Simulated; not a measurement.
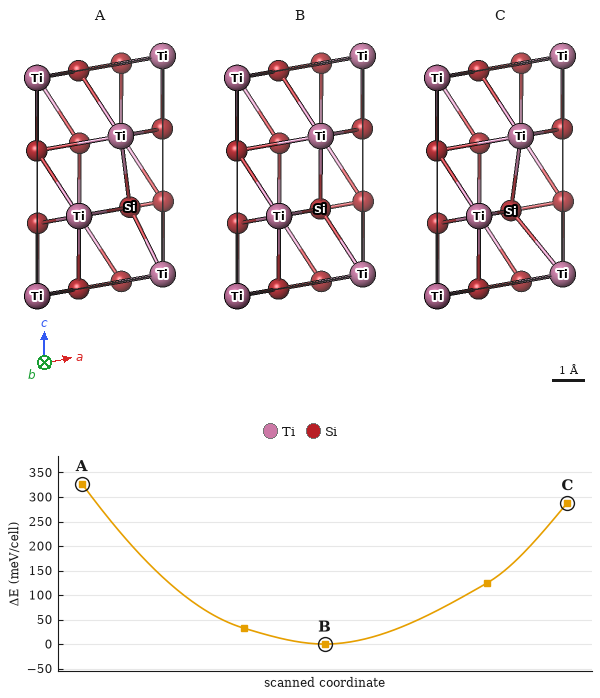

Frames of a one-coordinate scan of solid TiSi2 (Immm). Style: ball-and-stick. Shown: the cell of the calculation, along the b axis.

Computed with an electronic-structure code, DFT PBE, scalar-relativistic, plane waves, PAW. Set-up: plane-wave cutoff 420 eV; k-point mesh 12 × 12 × 8; occupations gaussian; smearing width 0.15 eV; no spin polarisation. Energies (free energies at the smearing named) are counted from the relaxed crystal.

What is being scanned?

A Si atom (one in each cell of 9 atoms) is moved towards the nearest copy of atom 7 (Si) at 2.628 Å, all else fixed. In the frames the displacement is −0.30 Å (A), 0.00 Å (B), 0.30 Å (C). The lowest computed point lies at the displacement 0.00 Å (0 meV/cell). The end points stand at 327 meV/cell (−0.30 Å) and 288 meV/cell (0.30 Å). A fit over the points gives a curvature at zero of about 6.9 eV/Å². The well is nearly symmetric. At the highest point the shortest interatomic distance is 2.38 Å, against 2.63 Å in the reference. The distortion takes the space group from Immm to P1.

Timing: 5 of the runs behind this (PBE single point; inputs of 9 atoms) took 37 to 75 s of wall time each (median 73 s), on one thread of AMD EPYC 9R45 (Zen 5). Launch command: `dft run input.yaml --threads 1 --pin off --max-ram 2560MiB --backend cpu --events-out ev --progress --plain --runs-dir out`. The hosts were shared, and the program was a development build.
